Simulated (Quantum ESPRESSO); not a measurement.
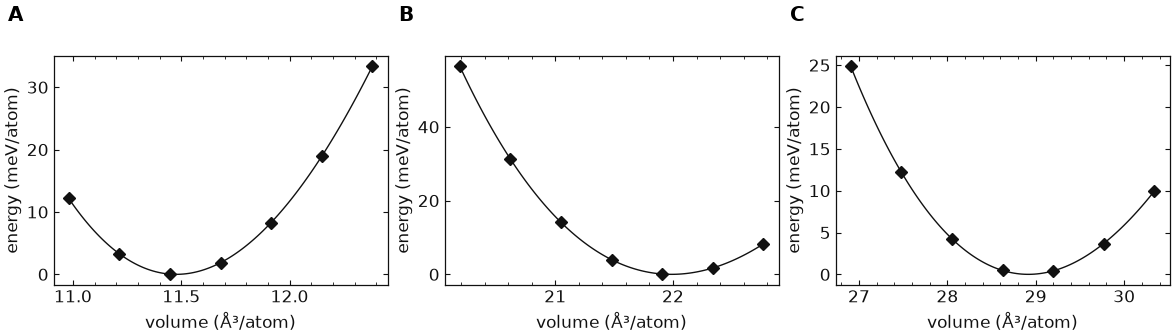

Each panel shows the energy against volume for one of these solids: BP, F-43m (No. 216); GaSb, F-43m (No. 216); In₂Pt, Fm-3m (No. 225).

Computed with Quantum ESPRESSO 7.5: plane-wave DFT, no spin polarisation; energies at scaled volumes of the given cell, shape and fractions fixed, counted from the fit's minimum, third-order Birch-Murnaghan fit. Level: PBE with D3(BJ).

Match the panels to the solids.

A is BP (energy from 0.04 meV/atom to 33.35 meV/atom, V0 11.48 Å³/atom, B0 169 GPa); B is In₂Pt (energy from 0.09 meV/atom to 56.43 meV/atom, V0 21.99 Å³/atom, B0 103 GPa); C is GaSb (energy from 0.41 meV/atom to 24.87 meV/atom, V0 28.92 Å³/atom, B0 49.7 GPa).

For In₂Pt, limits of the calculation: spin-orbit coupling left out, heavy elements.

Timing: 3 timed runs behind this (PBE+D3(BJ) equation of state; inputs of 2 to 3 atoms) took 78 s to 8.8 min of wall time each, on one thread of Arm Neoverse V1 or Arm Neoverse V2. The hosts were shared with other jobs, which can slow a run.
